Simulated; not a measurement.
## Energy of W along a shift of atoms along one path

System: W (Pmmn, 2 atoms in the cell).
Method: DFT PBEsol, scalar-relativistic, plane waves, PAW, no spin polarisation.

The 6 runs differ only in the geometry, by a shift of atoms along one path in a fixed cell. The shift s is measured from run 4: W2 moves along the Cartesian direction (0.00, −0.71, −0.71), and W1 with it in fixed proportion. The structure derives from an entry of the Crystallography Open Database.

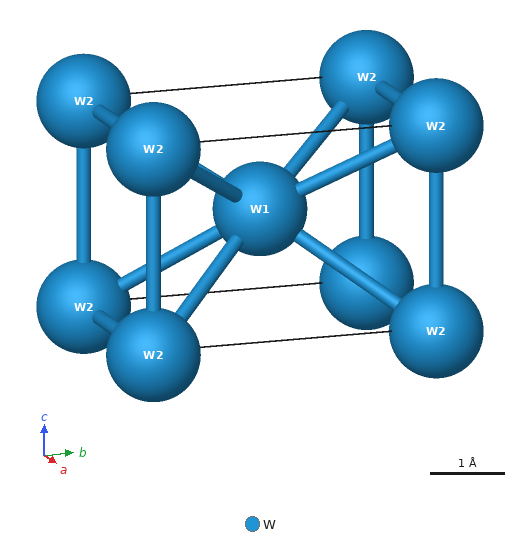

Figure 1. The structure of run 4 (ball-and-stick view of the cell of the calculation, set on other vectors, seen slightly off an axis; atoms are numbered from 1 in the order of the input). An atom can appear more than once, as a periodic image.

### Input of run 4
```yaml
crystal:
  lattice:
    - [0.0, -2.03, -2.03]
    - [0.0, 2.03, -2.03]
    - [4.06, 0.0, 0.0]
  atoms:
    - { symbol: W, position: [0.5174164232, 0.5, 0.5] }
    - { symbol: W, position: [-0.0174164232, 0.0, 0.0] }
basis:
  ecutwfc: 420
kpoints:
  mp_grid: { grid: [16, 16, 12] }
hamiltonian:
  xc: pbesol
scf:
  occupations: { method: gaussian, width: 0.15 }
output:
  forces: true
  stress: true
  eigenvalues: true
```

Command:
```bash
dft run input.yaml --threads 2 --pin off --max-ram 5120MiB --backend cpu --events-out ev --progress --plain --runs-dir out
```

Lattice vectors (Å) and fractional positions of run 4:
```
   0.000000   -2.030000   -2.030000
   0.000000    2.030000   -2.030000
   4.060000    0.000000    0.000000
W   0.517416  0.500000  0.500000
W  -0.017416  0.000000  0.000000
```

Run 3 differs from it as follows:
```diff
-    - { symbol: W, position: [0.5174164232, 0.5, 0.5] }
-    - { symbol: W, position: [-0.0174164232, 0.0, 0.0] }
+    - { symbol: W, position: [0.5261246348, 0.5, 0.5] }
+    - { symbol: W, position: [-0.0261246348, 0.0, 0.0] }
```

### Results, with one run withheld

```tsv
run	shift s of W2 (Å)	free energy per atom, from the lowest run given (meV)	pressure (GPa)	force along the path (eV/Å)
1	−0.1000	51.86	−8.39	1.353
2	−0.0750	36.23	−9.63	1.148
3	−0.0250	?	?	?
4	0.0000	4.79	−12.15	0.504
5	0.0250	0.00	−12.51	0.260
6	0.1500	23.11	−10.69	−0.951
```

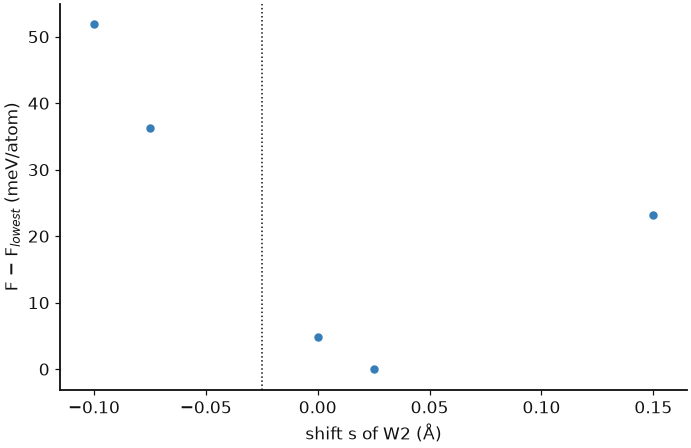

Figure 2. Free energy per atom of the runs given; the dotted line marks run 3.

Estimate the energy of run 3 from the others.

A cubic polynomial in the coordinate, fitted to the 5 runs given, misses them by at most 0.04 meV per atom. With x = s − 0.0000, it reads F = 4.827 − 252.59 x + 2305.9 x² + 1271.1 x³ (meV per atom). At run 3 it gives 12.56 meV per atom, and the run itself gives 12.54. The slope of the fit gives a force −dF/ds of 0.731 eV/Å along the path (summed over the atoms that move), and the printed forces give 0.736 eV/Å. The fit has its minimum at s = 0.0525 Å.

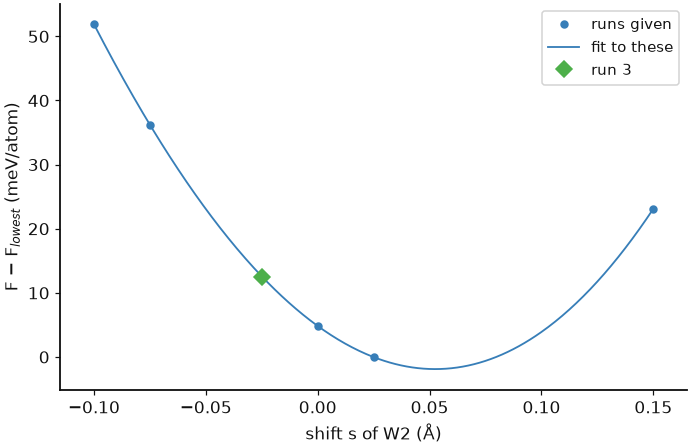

Figure 3. The fit and the withheld run.

### Output, shortened to warnings, some set-up lines, iterations and results (run 3)
```
Basis set: ecut = 420 eV, 673 PW (Γ), exchange–correlation on 40×40×60 points (8 copies of the dense FFT grid, shifted against one another)
Symmetry: 8 space group operations
k-points: 567 of 3072
Initial density: superposition of atomic densities (neutral atoms: chi_scale 0, normalization atom), corrected by the library's trained network
[...]
SCF iter   1: F=—  HF=-20512.062706 eV  |F-HF|=—  |Δ(HF+E_count)|=         —  Δρ=3.18e-3  dr2=1.94e-3  ethr=1.77e-3  ⟨swp⟩=4.9  Hψ=41980  notcnv=0
SCF iter   2: F=—  HF=-20512.063235 eV  |F-HF|=—  |Δ(HF+E_count)|=   5.29e-4  Δρ=1.94e-3  dr2=8.16e-4  ethr=6.94e-6  ⟨swp⟩=1.9  Hψ=17924  notcnv=0
SCF iter   3: F=—  HF=-20512.063135 eV  |F-HF|=—  |Δ(HF+E_count)|=   1.00e-4  Δρ=2.97e-4  dr2=2.60e-5  ethr=2.92e-6  ⟨swp⟩=2.6  Hψ=16042  notcnv=0
SCF iter   4: F=—  HF=-20512.063126 eV  |F-HF|=—  |Δ(HF+E_count)|=   8.79e-6  Δρ=8.56e-5  dr2=1.22e-6  ethr=9.28e-8  ⟨swp⟩=2.5  Hψ=17527  notcnv=0
SCF iter   5: F=-20512.063126 eV  HF=-20512.063126 eV  |F-HF|=6.85e-9  |Δ(HF+E_count)|=   4.37e-7  Δρ=8.08e-6  dr2=1.30e-8  ethr=4.36e-9  ⟨swp⟩=2.0  Hψ=18057  notcnv=0
SCF iter   6: F=-20512.063126 eV  HF=-20512.063126 eV  |F-HF|=1.78e-9  |Δ(HF+E_count)|=   2.22e-9  Δρ=3.02e-6  dr2=2.56e-9  ethr=4.63e-11  ⟨swp⟩=2.1  Hψ=35910  notcnv=0
SCF 1 converged in 6 iterations: F = -20512.063126 eV  dr2 = 2.56e-9
SCF converged after 6 iterations
Free energy (F): -20512.063126 eV
Harris-Foulkes:  -20512.063126 eV  (|F-HF|=1.78e-9)
Internal energy: -20512.035338 eV  (E = F + TS)
E sigma→0 (E₀):  -20512.049232 eV
Entropy (-TS):   -0.027788 eV (-13.894 meV/atom)
Fermi energy:    20.654750 eV
--- Per-component energies (eV) ---
  E_band       = -201.009965
  E_kinetic    = 896.414284
  E_local      = -1284.368330  (includes V_loc(G=0)·N_el)
  E_nonlocal   = 6.683368
  E_hartree    = 454.505000
  E_xc         = -528.540978
  E_vxc        = -474.820134  (∫ρ·V_xc dr)
  E_paw        = -16871.882934  (= ΣΔE_a)
  E_vpaw       = -253.928183  (= ΣTr[D̂ρ^β])
  E_aug_tail   = -0.000121  (compensation charges beyond the density's cutoff)
  E_ewald      = -3185.289210
  E_core_change = 0.443584  (= ΣΔE_core)
  E_smearing   = -0.027788  (= −TS)
  E_closure    = 0.000000  (closes the sum)
  Σ components = -20512.063126   (vs F -20512.063126, Δ=0.00e0)
--- Forces (eV/Å), atoms counted from 1 ---
  atom   1  W      0.00000000     0.26012651     0.26012651
  atom   2  W      0.00000000    -0.26012651    -0.26012651
  max |Σ_I F_I| component: 0.00e0 eV/Å
--- Stress (GPa, compression-positive) ---
      -10.611123       0.000000      -0.000000
        0.000000     -11.990444      -2.561022
       -0.000000      -2.561022     -11.990444
  P = ⅓ Tr σ = -11.5307 GPa (-115.307 kbar)
```

Notes: Spin–orbit coupling is left out, which matters for W.

Timing: 6 timed runs behind this (PBEsol single point; inputs of 2 atoms) took 6 to 6.5 s of wall time each (median 6.3 s), on 2 threads of Arm Neoverse V2. The hosts were shared, and the program was a development build.
